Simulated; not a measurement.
# TaSi2: band-structure calculation

- system: TaSi2 (P6₄22, 9 atoms in the cell)
- method: DFT PBE, scalar-relativistic, plane waves, PAW, no spin polarisation

The structure comes from a database or a generator, so it may or may not be a known phase. Figures and captions count atoms from 1; the log counts them from 0 in places.

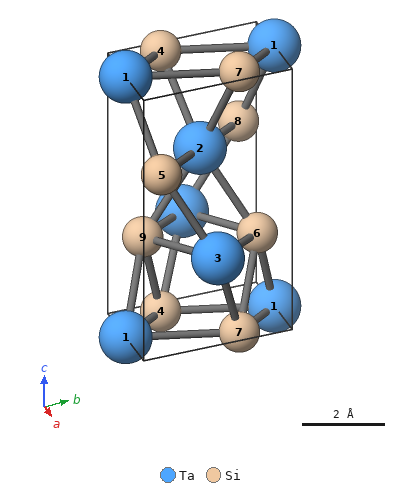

**Figure 1.** The structure as given in the input (ball-and-stick view of the cell of the calculation, seen slightly off an axis; atoms are numbered from 1 in the order of the input).

Results in brief

```csv
quantity,value
outcome,converged
space group (tolerance 0.01 Å),P6₄22 (181)
electrons treated,63
free energy,−33615.9274 eV
Fermi energy,14.981 eV
gap on the k-point mesh,none (metallic)
pressure,−0.02 GPa
largest force (length of the vector),0.006 eV/Å
hardware,"1 thread of Intel Xeon (Granite Rapids), 32 GiB of memory available, shared host"
wall time,2.6 min
peak memory,0.91 GiB
```

Remarks

Spin–orbit coupling is left out, which matters for Ta.

Input file
```yaml
crystal:
  lattice:
    - [4.8061594138, 0.0, 0.0]
    - [-2.4030797069, 4.162256147, 0.0]
    - [0.0, 0.0, 6.5968594128]
  atoms:
    - { symbol: Ta, position: [0.5, 0.0, 0.0] }
    - { symbol: Ta, position: [0.5, 0.5, 0.6666666667] }
    - { symbol: Ta, position: [0.0, 0.5, 0.3333333333] }
    - { symbol: Si, position: [0.1588648686, 0.3177297371, 0.0] }
    - { symbol: Si, position: [0.8411351314, 0.1588648686, 0.6666666667] }
    - { symbol: Si, position: [0.6822702629, 0.8411351314, 0.3333333333] }
    - { symbol: Si, position: [0.8411351314, 0.6822702629, 0.0] }
    - { symbol: Si, position: [0.1588648686, 0.8411351314, 0.6666666667] }
    - { symbol: Si, position: [0.3177297371, 0.1588648686, 0.3333333333] }
basis:
  ecutwfc: 420
kpoints:
  mp_grid: { grid: [12, 12, 6] }
  band_path:
    path:
      - [[0.0, 0.0, 0.0], [0.5, 0.0, 0.0], [0.33333333, 0.33333333, 0.0], [0.0, 0.0, 0.0], [0.0, 0.0, 0.5], [0.5, 0.0, 0.5], [0.33333333, 0.33333333, 0.5], [0.0, 0.0, 0.5]]
      - [[0.5, 0.0, 0.5], [0.5, 0.0, 0.0]]
      - [[0.33333333, 0.33333333, 0.5], [0.33333333, 0.33333333, 0.0]]
    npoints: 14
hamiltonian:
  xc: pbe
scf:
  occupations: { method: gaussian, width: 0.1 }
  n_extra_bands: 22
output:
  forces: true
  stress: true
  eigenvalues: true
  populations: true
  dos: { projected: true, de: 0.02, nscf_kmesh: { grid: [15, 15, 8] } }
  bader: true
  write_density: true
  write_potential: true
  elf: true
  volumetric_format: npy
```

Launch command:
```bash
dft run input.yaml --threads 1 --pin off --max-ram 2560MiB --backend cpu --events-out ev --progress --plain --runs-dir out
```

Log
```
scf.n_extra_bands = 22 over 32 filled bands (N_el = 63.0): the run solves 54 bands
Engine: dft, x86_64-unknown-linux-gnu
Pseudopotentials: kind: paw
Pseudopotential: Ta, paw, valence charge 13, recommended cutoff 420 eV (normal), Ta.paw
Pseudopotential: Si, paw, valence charge 4, recommended cutoff 420 eV (normal), Si.paw
Functional definition: PBE
  parameter kappa = 0.804
  parameter beta = 0.06672455060314922
  exchange = pbe_x(kappa = kappa, mu = beta*pi^2/3)
  correlation = pbe_c(beta = beta)
Crystal: 9 atoms, lattice volume = 131.967 Å³
Basis set: ecut = 420 eV, 2543 PW (Γ), exchange–correlation on 72×72×90 points (8 copies of the dense FFT grid, shifted against one another)
Bands: 54, of which v1, the nominal top of the filled ones, is band 32 counted from 1 (31 counted from 0)
Symmetry: 12 space group operations
Space group: P6422 (ITA 181), of the structure as read, at distance tolerance 5.1e-5 Å
k-points: 76 of 864 (time reversal used)
Non-local potential: Ta, projectors of the file, l = 0: 3, l = 1: 2, l = 2: 2, l = 3: 1
Non-local potential: Si, projectors of the file, l = 0: 2, l = 1: 2, l = 2: 2
PAW form: soft (Blöchl's): semilocal exchange-correlation on the pseudo side does not see the compensation charge
PAW one-centre angular grid: Ta, 590 points (default); XC on 64 Gauss nodes
PAW one-centre angular grid: Si, 110 points (default); XC on 64 Gauss nodes
Initial density: superposition of atomic densities (neutral atoms: chi_scale 0, normalization atom), corrected by the library's trained network
Initial wavefunctions: pseudopotential atomic-orbital guess
Functional: x = pbe(κ = 0.804, μ = 0.2195149727645171), c = pbe(β = 0.06672455060314922)
SCF iter   1: F=—  HF=-33615.925268 eV  |F-HF|=—  |Δ(HF+E_count)|=         —  Δρ=3.92e-3  dr2=1.22e-2  ethr=1.77e-3  ⟨swp⟩=5.3  Hψ=18217  notcnv=0  defer=374
preconditioner: auto → Kerker (q_TF=auto, 2.412 Å⁻¹)  [metal: Δε(μ)=0.022 eV  Ē_g=9.469 eV  σ=0.100 eV  W_gap=0.12  n_scr=22 (ndim 8)  ℏωp=20.2 eV  f_vac=0.000  D(μ)=3.47/eV (n_scr^D=22)]
SCF iter   2: F=—  HF=-33615.926728 eV  |F-HF|=—  |Δ(HF+E_count)|=   1.46e-3  Δρ=2.29e-3  dr2=4.19e-3  ethr=1.93e-5  ⟨swp⟩=1.3  Hψ=4812  notcnv=0  defer=440
SCF iter   3: F=—  HF=-33615.927353 eV  |F-HF|=—  |Δ(HF+E_count)|=   6.25e-4  Δρ=2.06e-4  dr2=5.99e-5  ethr=6.65e-6  ⟨swp⟩=2.4  Hψ=4076  notcnv=0  defer=440
SCF iter   4: F=—  HF=-33615.927396 eV  |F-HF|=—  |Δ(HF+E_count)|=   4.33e-5  Δρ=7.02e-5  dr2=6.45e-6  ethr=9.51e-8  ⟨swp⟩=2.4  Hψ=4420  notcnv=0  defer=440
SCF iter   5: F=—  HF=-33615.927396 eV  |F-HF|=—  |Δ(HF+E_count)|=   3.62e-7  Δρ=9.13e-6  dr2=1.08e-7  ethr=1.02e-8  ⟨swp⟩=2.3  Hψ=4286  notcnv=0  defer=440
SCF iter   6: F=-33615.927396 eV  HF=-33615.927396 eV  |F-HF|=1.75e-10  |Δ(HF+E_count)|=   3.03e-9  Δρ=1.38e-6  dr2=1.95e-9  ethr=1.59e-10  ⟨swp⟩=13.9  Hψ=27421  notcnv=0
SCF 1 converged in 6 iterations: F = -33615.927396 eV  dr2 = 1.95e-9
  greatest PAW one-centre occupation: 1.000 electrons in one spin orbital (limit 2), on the Ta atom at site 2 (counted from 0), in its partial waves of l = 0
```

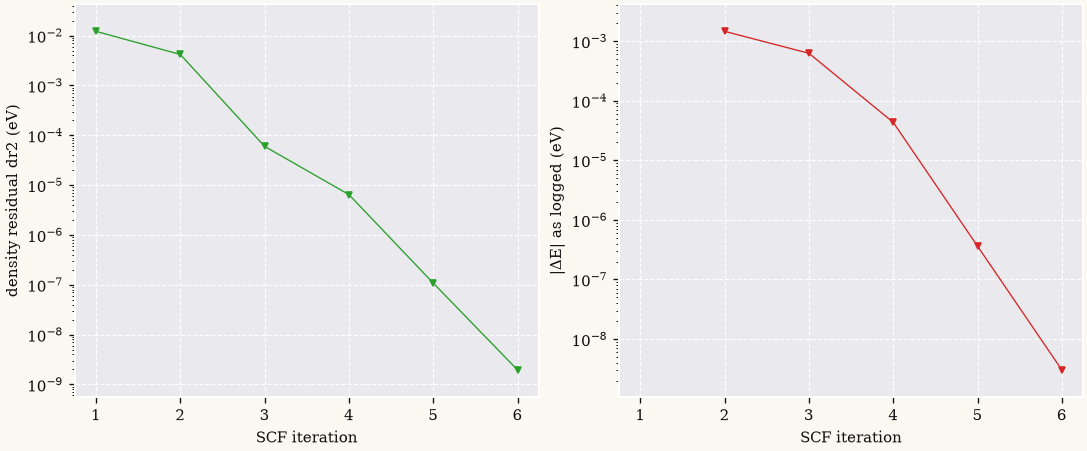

**Figure 2.** Convergence of the self-consistent field: density residual dr2 and size of the energy change against the SCF iteration. The residual falls at every step.

```
NSCF: frozen V_eff on 129 k-points
NSCF: frozen V_eff on 135 k-points
SCF converged after 6 iterations
Free energy (F): -33615.927396 eV
Harris-Foulkes:  -33615.927396 eV  (|F-HF|=1.75e-10)
Internal energy: -33615.909924 eV  (E = F + TS)
E sigma→0 (E₀):  -33615.918660 eV
Entropy (-TS):   -0.017472 eV (-1.941 meV/atom)
Fermi energy:    14.980952 eV
--- Per-component energies (eV) ---
  E_band       = -269.402914
  E_kinetic    = 1359.031685
  E_local      = -2359.703014  (includes V_loc(G=0)·N_el)
  E_nonlocal   = 195.539677
  E_hartree    = 899.438625
  E_xc         = -997.173858
  E_vxc        = -907.172381  (∫ρ·V_xc dr)
  E_paw        = -28267.275845  (= ΣΔE_a)
  E_vpaw       = -355.975991  (= ΣTr[D̂ρ^β])
  E_aug_tail   = 0.000512  (compensation charges beyond the density's cutoff)
  E_ewald      = -4445.767706
  E_smearing   = -0.017472  (= −TS)
  E_closure    = 0.000000  (closes the sum)
  Σ components = -33615.927396   (vs F -33615.927396, Δ=0.00e0)
--- Forces (eV/Å), atoms counted from 1 ---
  atom   1  Ta    -0.00000000     0.00000000     0.00000000
  atom   2  Ta     0.00000000     0.00000000     0.00000000
  atom   3  Ta    -0.00000000    -0.00000000     0.00000000
  atom   4  Si    -0.00000000     0.00599306     0.00000000
  atom   5  Si    -0.00519014     0.00299653     0.00000000
  atom   6  Si    -0.00519014    -0.00299653     0.00000000
  atom   7  Si     0.00000000    -0.00599306    -0.00000000
  atom   8  Si     0.00519014    -0.00299653    -0.00000000
  atom   9  Si     0.00519014     0.00299653    -0.00000000
  max |Σ_I F_I| component: 2.78e-17 eV/Å
--- Stress (GPa, compression-positive) ---
       -0.026267       0.000000       0.000000
       -0.000000      -0.026267      -0.000000
        0.000000      -0.000000      -0.001955
  P = ⅓ Tr σ = -0.0182 GPa (-0.182 kbar)
--- Band table (eV; the first three rows and the last of 76) ---
  k-point 0: bands = ["-52.7170", "-52.7027", "-52.7027", "-19.3920", "-19.3897", "-19.3897", "-19.3257", "-19.3257", "-19.2355", "-19.2314", "-19.2285", "-19.2285", "1.6864", "4.9747", "4.9747", "8.4985", "9.0070", "9.0070", "9.1982", "9.1982", "10.1751", "11.1658", "11.1658", "11.5279", "12.4368", "12.4368", "12.5007", "12.5007", "12.5321", "12.8118", "12.8118", "13.4846", "15.7108", "17.9108", "17.9108", "18.3135", "18.4553", "18.4828", "18.8029", "18.8029", "18.9172", "18.9172", "19.2791", "19.6046", "19.6046", "19.9763", "19.9763", "20.3952", "20.7008", "20.7008", "21.0138", "22.7938", "22.9449", "22.9449"]
  k-point 1: bands = ["-52.7165", "-52.7058", "-52.7002", "-19.4144", "-19.3875", "-19.3584", "-19.3285", "-19.3277", "-19.2422", "-19.2421", "-19.2333", "-19.2129", "1.7942", "4.1046", "5.8428", "8.5899", "8.7379", "9.1014", "9.3250", "9.5572", "10.1415", "10.3053", "10.9193", "11.2319", "12.2830", "12.5239", "12.6419", "12.7474", "12.7948", "12.8937", "13.3378", "13.4323", "16.0754", "17.3123", "17.8633", "18.2514", "18.4801", "18.4824", "18.7146", "18.8691", "18.9352", "19.0952", "19.1756", "19.2036", "19.9685", "20.0234", "20.0791", "20.0985", "20.4402", "21.4555", "21.6823", "22.1151", "22.9038", "23.1313"]
  k-point 2: bands = ["-52.7148", "-52.7091", "-52.6986", "-19.4300", "-19.3749", "-19.3389", "-19.3315", "-19.3237", "-19.2613", "-19.2471", "-19.2381", "-19.2014", "2.1120", "3.3019", "6.6247", "8.5609", "8.8511", "9.2125", "9.2230", "9.6326", "10.0433", "10.2932", "10.3373", "10.6299", "12.2463", "12.4590", "12.5933", "12.7618", "12.8691", "13.0318", "13.3207", "14.7584", "16.6102", "17.4739", "17.4930", "17.8954", "18.3827", "18.4107", "18.6166", "18.8569", "18.8878", "19.0525", "19.2156", "19.4003", "19.5189", "19.6866", "20.2246", "20.2314", "20.3560", "21.3661", "21.7713", "22.3818", "22.6799", "23.1742"]
  k-point 75: bands = ["-52.7121", "-52.7051", "-52.7051", "-19.4304", "-19.4061", "-19.4061", "-19.3056", "-19.3056", "-19.2566", "-19.2263", "-19.2263", "-19.2081", "4.5644", "4.5644", "5.1421", "6.0020", "6.0020", "7.1018", "9.7751", "10.2012", "10.2012", "10.4470", "12.2074", "12.2074", "12.4256", "12.4256", "12.4549", "12.6250", "14.2328", "14.2328", "14.8268", "14.8268", "15.9027", "16.5291", "16.5291", "17.2370", "17.7698", "17.7698", "18.3642", "18.4471", "18.4471", "18.4892", "19.0257", "19.5577", "19.5577", "20.5254", "20.5254", "20.9900", "21.3879", "21.6070", "21.6070", "21.7462", "22.6298", "22.6298"]
--- Löwdin populations: 9 sites ---
  site symbol       q [e]
     0     Ta     12.8450
     1     Ta     12.8450
     2     Ta     12.8450
     3     Si      3.9740
     4     Si      3.9740
     5     Si      3.9740
     6     Si      3.9740
     7     Si      3.9740
     8     Si      3.9740
  spilling = 0.009856 (of n_electrons = 63.000000)
--- Bader charges: 9 sites ---
  site symbol  charge [e]  shift [e]
     0     Ta      0.8700     0.0023
     1     Ta      0.8700     0.0023
     2     Ta      0.8700     0.0023
     3     Si     -0.4350     0.0012
     4     Si     -0.4350     0.0012
     5     Si     -0.4350     0.0012
     6     Si     -0.4350     0.0012
     7     Si     -0.4350     0.0012
     8     Si     -0.4350     0.0012
  estimated error of the sums over rays = 9.6e-4 e
```

File bader_charges.tsv
```
# site	symbol	x_ang	y_ang	z_ang	partial_charge_e	electrons	volume_ang3	relative_density_drop	shared_charge_e	partial_wave_shift_e
# quadrature_error_electrons = 9.6e-4
0	Ta	2.4031	0.0000	0.0000	0.86998	72.13002	14.36	-	0.86998	0.00232
1	Ta	1.2015	2.0811	4.3979	0.87001	72.12999	14.36	-	0.87001	0.00232
2	Ta	-1.2015	2.0811	2.1990	0.86998	72.13002	14.36	-	0.86998	0.00232
3	Si	0.0000	1.3225	0.0000	-0.43501	14.43501	14.81	-	-0.43501	0.00116
4	Si	3.6609	0.6612	4.3979	-0.43500	14.43500	14.81	-	-0.43500	0.00116
5	Si	1.2578	3.5010	2.1990	-0.43501	14.43501	14.81	-	-0.43501	0.00116
6	Si	2.4031	2.8398	0.0000	-0.43499	14.43499	14.81	-	-0.43499	0.00116
7	Si	-1.2578	3.5010	4.3979	-0.43497	14.43497	14.81	-	-0.43497	0.00116
8	Si	1.1453	0.6612	2.1990	-0.43499	14.43499	14.81	-	-0.43499	0.00116
```

File populations.tsv
```
# site	symbol	l	j	q
# orbitals = lowdin
# n_electrons = 63.000000
# spilling = 0.009856
0	Ta	0_5S	-	1.939627
0	Ta	0_6S	-	0.525551
0	Ta	1_5P	-	5.984410
0	Ta	2_5D	-	4.395447
1	Ta	0_5S	-	1.939627
1	Ta	0_6S	-	0.525551
1	Ta	1_5P	-	5.984410
1	Ta	2_5D	-	4.395447
2	Ta	0_5S	-	1.939627
2	Ta	0_6S	-	0.525551
2	Ta	1_5P	-	5.984410
2	Ta	2_5D	-	4.395447
3	Si	0_3S	-	1.221326
3	Si	1_3P	-	2.752670
4	Si	0_3S	-	1.221326
4	Si	1_3P	-	2.752670
5	Si	0_3S	-	1.221326
5	Si	1_3P	-	2.752670
6	Si	0_3S	-	1.221326
6	Si	1_3P	-	2.752670
7	Si	0_3S	-	1.221326
7	Si	1_3P	-	2.752670
8	Si	0_3S	-	1.221326
8	Si	1_3P	-	2.752670
```

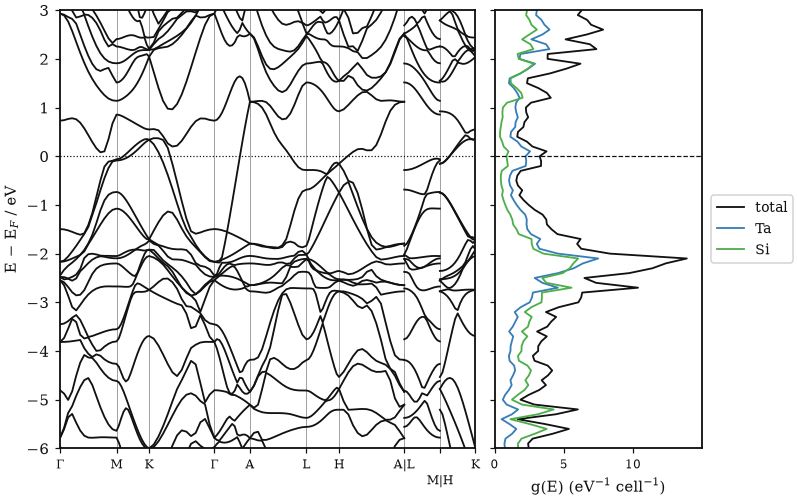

**Figure 3.** Band structure along Γ–M–K–Γ–A–L–H–A|L–M|H–K and density of states (projected on Löwdin-orthogonalised atomic shells), with energies from the Fermi level. Bands cross the Fermi level: a metal at this level of theory.

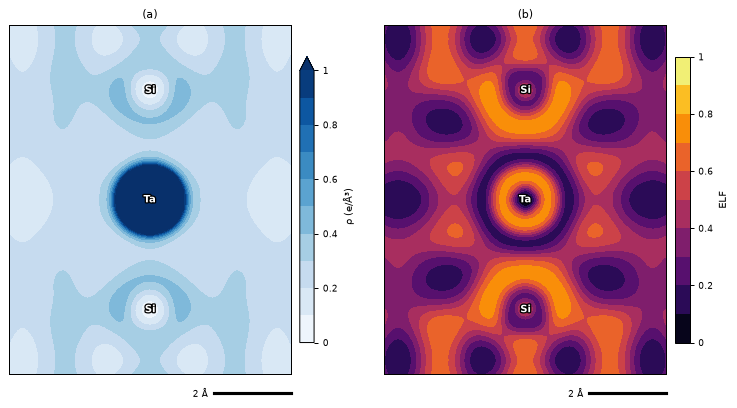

**Figure 4.** (a) valence electron density; (b) ELF on the (110) plane of the conventional cell. Atoms in the plane: Ta and Si. Ta–Si (2.84 Å): ρ at the midpoint is about 0.28 e/Å³; the ELF is about 0.40 at the midpoint. Away from the nuclei the density in this plane falls to 0.12 e/Å³ at its lowest. The strong features right at Ta lie inside the PAW spheres (semicore, d or f shells) and say nothing about bonding. The plotted fields are those of the smooth pseudo-waves, so they aren't physical inside the PAW spheres.

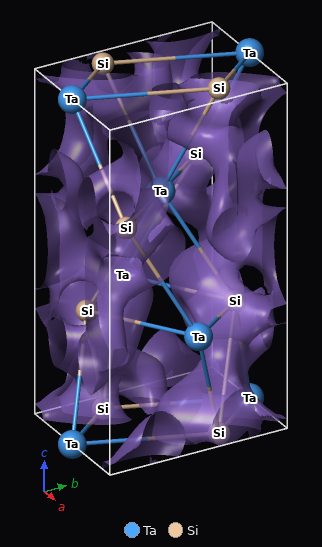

**Figure 5.** Isosurface of the electron localisation function at 0.6 (purple), seen slightly off an axis. Only the valence region is drawn (cores and ρ < 0.01 e/Å³ removed). Sticks mark near contacts. The outline is the cell set on symmetry axes. Along the contacts the grid gives the following. Si–Si (2.57 Å): the ELF peaks at about 0.75 between the atoms, as expected for localised, shared-pair bonding. Ta–Si (2.62 Å): the ELF is about 0.40 at the midpoint.
